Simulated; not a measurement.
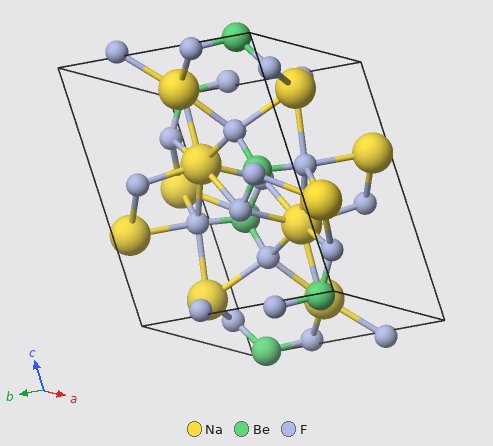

A ball-and-stick rendering, viewed from a general direction. The parallelepiped is the conventional unit cell.

Size of the cell: a = 5.50 Å, b = 7.91 Å, c = 8.73 Å, α = 90.00°, β = 118.39°, γ = 90.00°.

The composition is Na₂BeF₄.

### What is the coordination of Be?

Four F in a tetrahedral arrangement at about 1.5 Å.

### What extended units do the bonds make?

With all bonds counted the structure is a three-dimensional framework. Leaving out the bonds to Na, what remains is separate BeF4 groups.

It goes back to a structure listed in the Materials Project. Earlier steps of the study may have refined or changed the cell and positions. It went into a calculation with the program.

Run time: the run behind this (28 atoms in its input) took 28 s of wall time on one thread of Intel Xeon 6975P-C (Granite Rapids). The host was shared with other jobs. The program was a development build.
